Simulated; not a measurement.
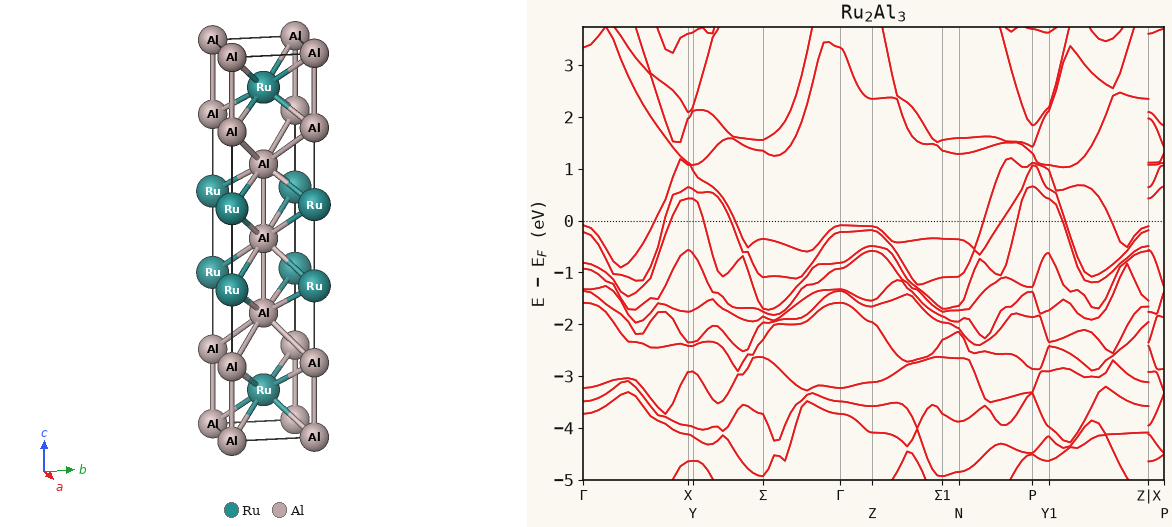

Band structure, beside the structure. Energies are counted from the Fermi level.

Calculation on Ru2Al3, space group I4/mmm, 5 atoms in the primitive cell; a = 3.078 Å, c = 14.286 Å (tetragonal axes).

PBEsol, built-in PAW, spin-orbit coupling, no magnetisation, 12×12×12 k mesh, 420 eV cutoff, Fermi-Dirac smearing of 0.05 eV.

Is there a gap at the Fermi level?

Answer. A metal: 6 spinor bands cross the Fermi level along this path (the two partners of a degenerate pair count as two).

Which levels at P lie nearest to the Fermi level?

Answer. At P the nearest levels lie 1.28 eV below and 0.66 eV above the Fermi level.

The PAW data sets were made with another functional. The k mesh is thin for a metal, so its Fermi level is uncertain. The cell comes from a database of computed structures, and whether it is the stable form of this composition wasn't checked. In reduced coordinates of the cell that was run, X is (−0.5, 0.5, 0), Y is (−0.5, 0.5, −0.023), Σ is (−0.262, 0.262, −0.262), Z is (0.5, 0.5, −0.5), Σ1 is (0.262, 0.738, −0.738), N is (0, 0.5, −0.5), P is (−0.25, 0.75, −0.25) and Y1 is (0.023, 0.977, −0.5).

Time and hardware: a run of the PBEsol band structure with spin-orbit coupling behind this (5 atoms in its input) took 2.3 min (wall time) on 2 threads of Arm Neoverse V2, with a peak memory of 1.1 GiB. The host was shared with other jobs. The program was a development build.
